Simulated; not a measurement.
Single-point calculation of Ni2Si (part 2 of 2)

Ni2Si (Pnma, 12 atoms in the cell); DFT r2SCAN, scalar-relativistic, plane waves, PAW, spin-polarised; cutoff 500 eV, 4×6×4 k-mesh, Gaussian smearing of 0.1 eV, collinear spins. The structure derives from an entry of the Crystallography Open Database. It belongs to a series of runs on one base structure; here: structure reported for this formula (Pnma, No. 62).

Geometry of the input (Å; fractional positions):
```
4.9900  0.0000  0.0000
0.0000  3.7200  0.0000
0.0000  0.0000  7.0600
Si 0.2360  0.2500  0.3860
Si 0.2640  0.7500  0.8860
Si 0.7360  0.2500  0.1140
Si 0.7640  0.7500  0.6140
Ni 0.9580  0.2500  0.7970
Ni 0.5420  0.7500  0.2970
Ni 0.4580  0.2500  0.7030
Ni 0.0420  0.7500  0.2030
Ni 0.3250  0.2500  0.0630
Ni 0.1750  0.7500  0.5630
Ni 0.8250  0.2500  0.4370
Ni 0.6750  0.7500  0.9370
```

```
this state was not tested for a lower state beside it, because the mixer in use, unlike msr1, does not test its closes by its own steps (another_mixer; see scf.mixing.algorithm and scf.lower_state_search)
SCF converged after 23 iterations
Magnetization: 0.0000 μB (80.0000 up, 80.0000 down)
Absolute magnetization: 0.0000 μB (∫|ρ↑−ρ↓|, with the PAW one-centre terms)
Spin contamination: 0.0000 ħ² per cell (⟨S²⟩ above its minimum at these occupations)
Per-site moments (μB) at R_I (Å): [(5.477959346432847e-8, 0.8589308918210933), (5.477959329286682e-8, 0.858930891821093), (5.477959332064569e-8, 0.858930891821093), (5.4779593322675154e-8, 0.858930891821093), (5.613200637754841e-6, 1.0159526206254035), (5.613200637609886e-6, 1.0159526206254033), (5.6132006377532964e-6, 1.0159526206254035), (5.6132006377391264e-6, 1.0159526206254033), (3.622284598000227e-6, 0.858930891821093), (3.6222845980964295e-6, 0.858930891821093), (3.6222845979311916e-6, 0.8589308918210933), (3.6222845980521817e-6, 0.858930891821093)]
Free energy (F): -49323.747504 eV
Harris-Foulkes:  -49323.747504 eV  (|F-HF|=8.59e-10)
Internal energy: -49323.716801 eV  (E = F + TS)
E sigma→0 (E₀):  -49323.732152 eV
Entropy (-TS):   -0.030703 eV (-2.559 meV/atom)
Fermi energy:    17.105765 eV
--- Per-component energies (eV) ---
  E_band       = -2507.911461
  E_kinetic    = 2460.827147
  E_local      = -31869.940538  (includes V_loc(G=0)·N_el)
  E_nonlocal   = 5239.179214
  E_hartree    = 13639.154658
  E_xc         = -848.273703
  E_vxc        = -1155.457837  (∫ρ·V_xc dr)
  E_paw        = -15255.727172  (= ΣΔE_a)
  E_vpaw       = -4540.721749  (= ΣTr[D̂ρ^β])
  E_aug_tail   = 0.001880  (compensation charges beyond the density's cutoff)
  E_vtau       = 79.889660  (kinetic-family band-sum trace: ∫τ·v_τ [+ j·A + Jᵃ·Aᵃ] dr)
  E_ewald      = -22686.232005
  E_core_change = -2.706281  (= ΣΔE_core)
  E_smearing   = -0.030703  (= −TS)
  E_closure    = -0.000000  (closes the sum)
  Σ components = -49323.747504   (vs F -49323.747504, Δ=0.00e0)
--- Forces (eV/Å), atoms counted from 1 ---
  atom   1  Si     2.62399842     0.00000000    -0.69334679
  atom   2  Si    -2.62399842     0.00000000    -0.69334679
  atom   3  Si     2.62399842     0.00000000     0.69334679
  atom   4  Si    -2.62399842     0.00000000     0.69334679
  atom   5  Ni     0.49866653     0.00000000     0.23469544
  atom   6  Ni    -0.49866653     0.00000000     0.23469544
  atom   7  Ni     0.49866653     0.00000000    -0.23469544
  atom   8  Ni    -0.49866653     0.00000000    -0.23469544
  atom   9  Ni    -1.37328805     0.00000000    -0.09747561
  atom  10  Ni     1.37328805     0.00000000    -0.09747561
  atom  11  Ni    -1.37328805     0.00000000     0.09747561
  atom  12  Ni     1.37328805     0.00000000     0.09747561
  max |Σ_I F_I| component: 4.44e-16 eV/Å
--- Stress (GPa, compression-positive) ---
       12.443690       0.000000       0.000000
        0.000000      -3.303918       0.000000
        0.000000       0.000000      -6.788239
  P = ⅓ Tr σ = 0.7838 GPa (7.838 kbar)
--- Band table (eV; the first three rows and the last of 72) ---
  k-point 0 ↑: bands = ["-90.3521", "-90.3519", "-90.3481", "-90.3481", "-89.9241", "-89.9240", "-89.9171", "-89.9170", "-49.3738", "-49.3734", "-49.3678", "-49.3675", "-49.2877", "-49.2845", "-49.2638", "-49.2617", "-49.2452", "-49.2434", "-49.2294", "-49.2277", "-48.8957", "-48.8952", "-48.8917", "-48.8905", "-48.8899", "-48.8893", "-48.8303", "-48.8295", "-48.8189", "-48.8147", "-48.8022", "-48.8017", "3.7694", "6.4775", "6.5176", "8.2970", "10.2044", "10.4137", "11.2760", "11.5452", "11.9580", "12.0623", "12.4439", "12.6023", "12.7457", "12.8287", "12.9176", "12.9645", "13.3861", "13.4012", "13.5261", "13.5271", "13.6395", "13.9079", "14.0492", "14.1301", "14.2673", "14.3319", "14.5262", "14.6025", "14.6728", "14.6970", "14.8553", "14.9149", "14.9875", "15.0166", "15.2456", "15.3077", "15.3111", "15.4186", "15.4404", "15.5436", "15.5908", "15.6973", "15.7556", "15.8961", "15.9367", "16.0788", "16.2882", "16.8272", "17.8293", "17.9596", "19.1457", "19.5593", "19.7978", "20.0264", "21.1278", "21.1356", "21.5614", "21.7583", "22.2723", "22.7629", "23.4590", "23.8059", "23.9473", "24.8824", "24.9191", "25.5882", "25.7143", "26.1420", "26.8074", "27.1818", "28.1471", "28.5548", "28.8420", "28.9103"]
  k-point 1 ↑: bands = ["-90.3521", "-90.3520", "-90.3481", "-90.3481", "-89.9241", "-89.9240", "-89.9171", "-89.9170", "-49.3738", "-49.3735", "-49.3677", "-49.3675", "-49.2873", "-49.2850", "-49.2634", "-49.2619", "-49.2449", "-49.2436", "-49.2291", "-49.2280", "-48.8956", "-48.8953", "-48.8914", "-48.8904", "-48.8900", "-48.8896", "-48.8302", "-48.8296", "-48.8182", "-48.8153", "-48.8021", "-48.8018", "3.9590", "5.3952", "7.5782", "8.3111", "10.3189", "10.5378", "11.0588", "11.4098", "11.8487", "12.1421", "12.4255", "12.5148", "12.6551", "12.7433", "12.8724", "12.9733", "13.4319", "13.4888", "13.4998", "13.5088", "13.7913", "14.0069", "14.0134", "14.0455", "14.2255", "14.2398", "14.4161", "14.6134", "14.6647", "14.7028", "14.9132", "14.9650", "15.0857", "15.1171", "15.1913", "15.2437", "15.3718", "15.4374", "15.4552", "15.5560", "15.5961", "15.7519", "15.8359", "15.9949", "16.0515", "16.1399", "16.3461", "16.7575", "17.2708", "18.2072", "18.4838", "18.6273", "20.6977", "20.9686", "21.1623", "21.2582", "21.3055", "21.7985", "21.9214", "23.4422", "23.5491", "23.9530", "23.9756", "24.9371", "24.9756", "25.1196", "25.8058", "26.1454", "26.4099", "26.6266", "27.3608", "28.4272", "28.4392", "28.4749"]
  k-point 2 ↑: bands = ["-90.3520", "-90.3520", "-90.3481", "-90.3481", "-89.9241", "-89.9241", "-89.9171", "-89.9171", "-49.3737", "-49.3737", "-49.3676", "-49.3676", "-49.2862", "-49.2862", "-49.2626", "-49.2626", "-49.2443", "-49.2443", "-49.2285", "-49.2285", "-48.8955", "-48.8955", "-48.8905", "-48.8905", "-48.8902", "-48.8902", "-48.8299", "-48.8299", "-48.8168", "-48.8168", "-48.8019", "-48.8019", "4.5153", "4.5153", "8.2001", "8.2001", "10.6387", "10.6387", "10.9736", "10.9736", "11.9660", "11.9660", "12.3628", "12.3628", "12.6973", "12.6973", "12.8714", "12.8714", "13.4200", "13.4200", "13.6150", "13.6150", "13.9240", "13.9240", "14.0236", "14.0236", "14.1899", "14.1899", "14.5385", "14.5385", "14.6887", "14.6887", "14.9765", "14.9765", "15.1070", "15.1070", "15.1815", "15.1815", "15.4157", "15.4157", "15.5419", "15.5419", "15.8170", "15.8170", "15.9625", "15.9625", "16.0133", "16.0133", "16.6586", "16.6586", "17.2451", "17.2451", "18.8348", "18.8348", "20.1819", "20.1819", "21.2861", "21.2861", "21.8174", "21.8174", "23.4566", "23.4566", "24.4036", "24.4036", "24.5564", "24.5564", "24.5662", "24.5662", "25.1037", "25.1037", "26.3154", "26.3154", "27.7317", "27.7317", "28.1373", "28.1373"]
  k-point 35 ↓: bands = ["-90.3500", "-90.3500", "-90.3500", "-90.3500", "-89.9206", "-89.9206", "-89.9206", "-89.9206", "-49.3712", "-49.3712", "-49.3712", "-49.3712", "-49.2783", "-49.2783", "-49.2783", "-49.2783", "-49.2339", "-49.2339", "-49.2339", "-49.2339", "-48.8931", "-48.8931", "-48.8931", "-48.8931", "-48.8582", "-48.8582", "-48.8582", "-48.8582", "-48.8106", "-48.8106", "-48.8106", "-48.8106", "7.3893", "7.3893", "7.3893", "7.3893", "9.6269", "9.6269", "9.6269", "9.6269", "12.3444", "12.3444", "12.3444", "12.3444", "12.6736", "12.6736", "12.6736", "12.6736", "13.4171", "13.4171", "13.4171", "13.4171", "13.8440", "13.8440", "13.8440", "13.8440", "14.3148", "14.3148", "14.3148", "14.3148", "14.6521", "14.6521", "14.6521", "14.6521", "15.0870", "15.0870", "15.0870", "15.0870", "15.3602", "15.3602", "15.3602", "15.3602", "15.5466", "15.5466", "15.5466", "15.5466", "16.2416", "16.2416", "16.2416", "16.2416", "17.6778", "17.6778", "17.6778", "17.6778", "19.8459", "19.8459", "19.8459", "19.8459", "22.3585", "22.3585", "22.3585", "22.3585", "24.3821", "24.3821", "24.3821", "24.3821", "27.6227", "27.6227", "27.6227", "27.6227", "28.2183", "28.2183", "28.2183", "28.2183", "29.7466", "29.7466"]
--- Löwdin populations: 12 sites ---
  site symbol       q [e]    m [muB]
     0     Si      4.4262     0.0000
     1     Si      4.4262     0.0000
     2     Si      4.4262     0.0000
     3     Si      4.4262     0.0000
     4     Ni     17.5459     0.0000
     5     Ni     17.5459     0.0000
     6     Ni     17.5459     0.0000
     7     Ni     17.5459     0.0000
     8     Ni     17.5771     0.0000
     9     Ni     17.5771     0.0000
    10     Ni     17.5771     0.0000
    11     Ni     17.5771     0.0000
  spilling = 0.011268 (of n_electrons = 160.000000)
```

**File populations.tsv**
```
# site	symbol	l	j	q_up	q_dn
# orbitals = lowdin
# n_electrons = 160.000000
# spilling = 0.011268
0	Si	0_3S	-	0.675044	0.675044
0	Si	1_3P	-	1.538077	1.538076
1	Si	0_3S	-	0.675044	0.675044
1	Si	1_3P	-	1.538077	1.538076
2	Si	0_3S	-	0.675044	0.675044
2	Si	1_3P	-	1.538077	1.538076
3	Si	0_3S	-	0.675044	0.675044
3	Si	1_3P	-	1.538077	1.538076
4	Ni	0_3S	-	0.995905	0.995905
4	Ni	0_4S	-	0.297884	0.297884
4	Ni	1_3P	-	2.998214	2.998214
4	Ni	2_3D	-	4.480961	4.480956
5	Ni	0_3S	-	0.995905	0.995905
5	Ni	0_4S	-	0.297884	0.297884
5	Ni	1_3P	-	2.998214	2.998214
5	Ni	2_3D	-	4.480961	4.480956
6	Ni	0_3S	-	0.995905	0.995905
6	Ni	0_4S	-	0.297884	0.297884
6	Ni	1_3P	-	2.998214	2.998214
6	Ni	2_3D	-	4.480961	4.480956
7	Ni	0_3S	-	0.995905	0.995905
7	Ni	0_4S	-	0.297884	0.297884
7	Ni	1_3P	-	2.998214	2.998214
7	Ni	2_3D	-	4.480961	4.480956
8	Ni	0_3S	-	0.992881	0.992881
8	Ni	0_4S	-	0.304588	0.304588
8	Ni	1_3P	-	2.995820	2.995820
8	Ni	2_3D	-	4.495279	4.495276
9	Ni	0_3S	-	0.992881	0.992881
9	Ni	0_4S	-	0.304588	0.304588
9	Ni	1_3P	-	2.995820	2.995820
9	Ni	2_3D	-	4.495279	4.495276
10	Ni	0_3S	-	0.992881	0.992881
10	Ni	0_4S	-	0.304588	0.304588
10	Ni	1_3P	-	2.995820	2.995820
10	Ni	2_3D	-	4.495279	4.495276
11	Ni	0_3S	-	0.992881	0.992881
11	Ni	0_4S	-	0.304588	0.304588
11	Ni	1_3P	-	2.995820	2.995820
11	Ni	2_3D	-	4.495279	4.495276
```

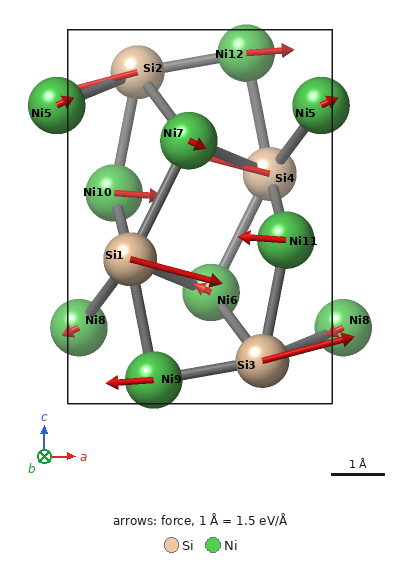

Fig. 1: Forces on the atoms as red arrows (ball-and-stick view of the cell of the calculation, along the b axis; atoms are numbered from 1 in the order of the input). The largest act on all 4 Si atoms (2.71 eV/Å); Ni9, Ni10, Ni11, Ni12 (1.38 eV/Å). The geometry is not a stationary point of this energy.

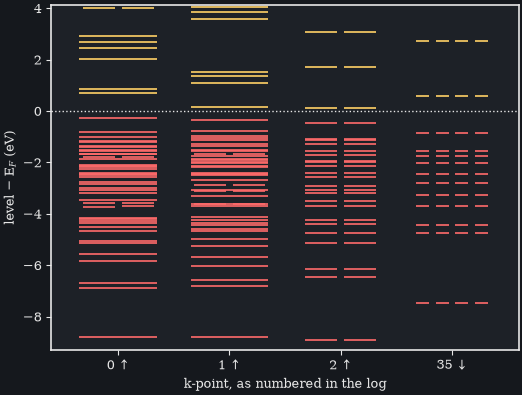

Fig. 2: Kohn–Sham levels near the Fermi level (dotted) at the few k-points that the log prints; levels within 0.02 eV of each other stand side by side. The system is metallic on the full mesh.

The r2SCAN single point behind this (12 atoms in its input) took 7.2 min (wall time) on one thread of Arm Neoverse V2, with a peak memory of 1.3 GiB. Launch command: `dft run input.yaml --threads 1 --pin off --max-ram 3072MiB --backend cpu --events-out ev --progress --plain --runs-dir out`. The host was shared, and the program was a development build.
